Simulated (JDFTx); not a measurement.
**A series of single points on Au**

System: Au (1 atom in the cell).
Method: Kohn-Sham DFT of a periodic cell, LDA, PseudoDojo-SR-LDA-0.4.1-standard, no spin polarisation (JDFTx 1.7.0 (patched build)).

The 7 runs differ only in the geometry, by an even scaling of the cell at fixed fractional positions. The structure derives from an entry of the Crystallography Open Database.

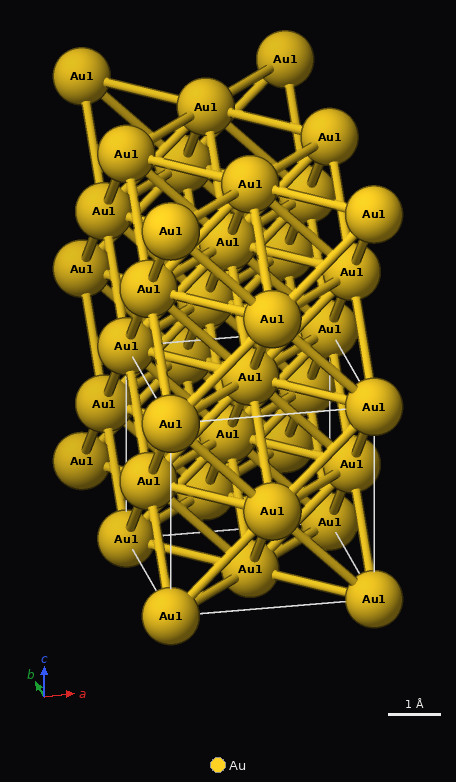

Figure 1. The structure of run 4 (ball-and-stick view of the cell 4 times as large as that of the calculation, set on its symmetry axes, repeated 1 × 2 × 2, seen at an oblique angle; atoms are numbered from 1 in the order of the input). An atom can appear more than once, as a periodic image.

### Input of run 4
```
lattice Face-Centered Cubic 7.6911853272
coords-type Lattice
ion Au     0.0000000000     0.0000000000     0.0000000000 1

ion-species pseudo/Au.upf
elec-cutoff 32
elec-ex-corr lda-PW
kpoint-folding 11 11 11
elec-smearing Fermi 0.0018374661
elec-n-bands 15
electronic-SCF nIterations 100 energyDiffThreshold 1e-09
electronic-minimize nIterations 30 energyDiffThreshold 1e-7
forces-output-coords Cartesian

dump-name run.$VAR
dump End Ecomponents EigStats BandEigs Kpoints Forces Stress ElecDensity Dtot KEdensity
```

Command:
```bash
jdftx -c 1 -i Au.in -o Au.out
```

Lattice vectors (Å) and fractional positions of run 4:
```
   0.000000    2.035000    2.035000
   2.035000    0.000000    2.035000
   2.035000    2.035000    0.000000
Au  0.000000  0.000000  0.000000
```

Run 2 has the same physical settings and fractional positions; its lattice vectors (Å) are:
```
   0.000000    2.007497    2.007497
   2.007497    0.000000    2.007497
   2.007497    2.007497    0.000000
```

### Results, with one run withheld

```tsv
run	volume per atom (Å³)	free energy per atom, from the lowest run given (meV)	pressure (GPa)
1	15.843	19.73	7.71
2	16.181	?	?
3	16.518	0.00	−1.43
4	16.855	3.47	−5.14
5	17.192	14.29	−8.39
6	17.529	31.78	−11.23
7	17.866	54.61	−13.66
```

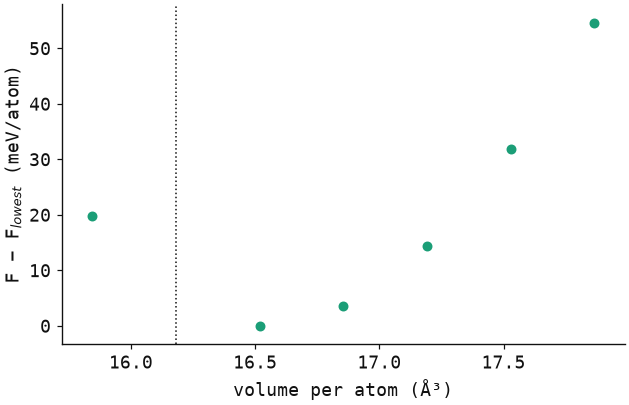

Figure 2. Free energy per atom of the runs given; the dotted line marks run 2.

Estimate the energy of run 2 from the others.

A cubic polynomial in V^(−2/3) (the Birch–Murnaghan form), fitted to the 6 runs given, misses them by at most 0.08 meV per atom. With x = V^(−2/3) − 0.15158 Å⁻², it reads F = 5.693 − 4625.1 x + 9.1953e+05 x² + 5.3019e+06 x³ (meV per atom). At run 2 it gives 4.97 meV per atom, and the run itself gives 5.01. The slope of the fit gives a pressure −dF/dV of 4.58 GPa there, and the run prints 2.84 GPa. The two needn't agree exactly: the fit is approximate, and the printed stress carries an error of its own. The fit has its minimum at 16.540 Å³ per atom, where V d²F/dV² gives 196 GPa: the bulk modulus at this level, since symmetry fixes the shape and the positions.

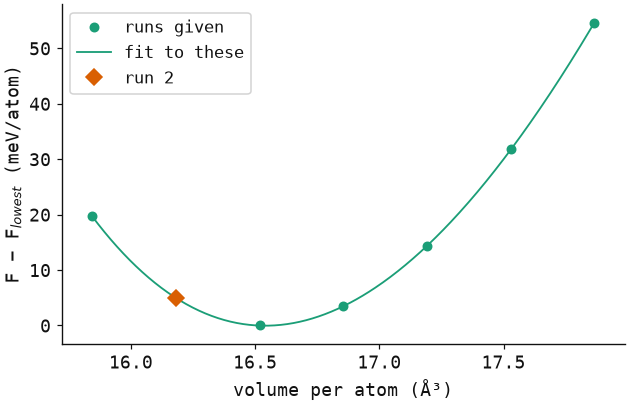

Figure 3. The fit and the withheld run.

### Some lines of the output (run 2)
```
[...]
unit cell volume = 109.192
     Etot =     -138.1888569957940831
        F =     -138.1889270067553070
	HOMO-LUMO gap: +0.006625
	Optical gap  : +0.068372 at state 34 ( [ +0.000000 +0.454545 +0.454545 ] spin 0 )
```

Notes: Spin–orbit coupling is left out, which matters for Au.

Time and hardware: 7 timed runs behind this (LDA equation of state) took 12 to 16 s of wall time each (median 14 s), on one thread of Intel Xeon 6975P-C (Granite Rapids). The hosts were shared with other jobs, which can slow a run.
